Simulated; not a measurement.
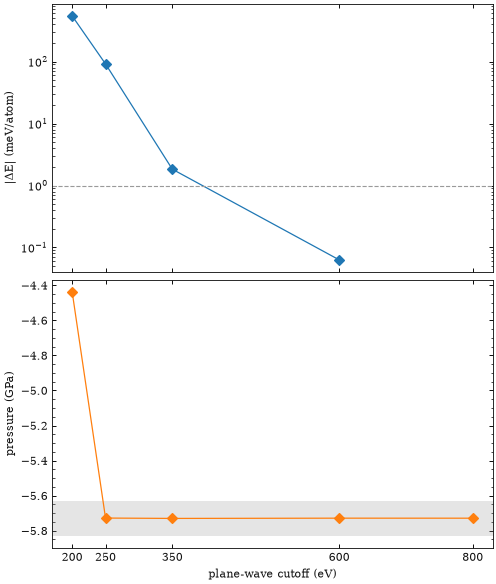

Convergence test: the plane-wave cutoff (density cutoff scaled with it) is varied and all else is held.
YS (Fm-3m, 2 atoms in the cell); DFT, LDA, PAW with the program's default frozen-core files, scalar-relativistic; 10×10×10 k-mesh, Fermi–Dirac smearing of 0.03 eV.
ΔE is the free energy less its value at the largest setting, 800 eV.
Dashed lines or grey bands mark the tolerance: 1 meV/atom and 0.1 GPa.
The pressure holds the program's Pulay correction for the finite basis; without it, low cutoffs would be much further off.

Q: What is enough for the free energy to 1 meV/atom?

A: The free energy is within 1 meV/atom of the largest setting's value from 600 eV on. It is off by 550 meV/atom at 200 eV, 92 meV/atom at 250 eV and 1.8 meV/atom at 350 eV (always above it). The smaller bases give higher energies, which fall towards the limit as the basis grows.

Q: And the pressure, to 0.1 GPa?

A: The pressure is within 0.1 GPa of the largest setting's value from 250 eV on. It is −4.44 GPa at 200 eV and −5.73 GPa at 800 eV.

Time and hardware: 5 timed runs behind this (inputs of 2 atoms) took 2.1 to 4.7 s of wall time each (median 2.5 s), on one thread (processor not recorded). The program was a development build.
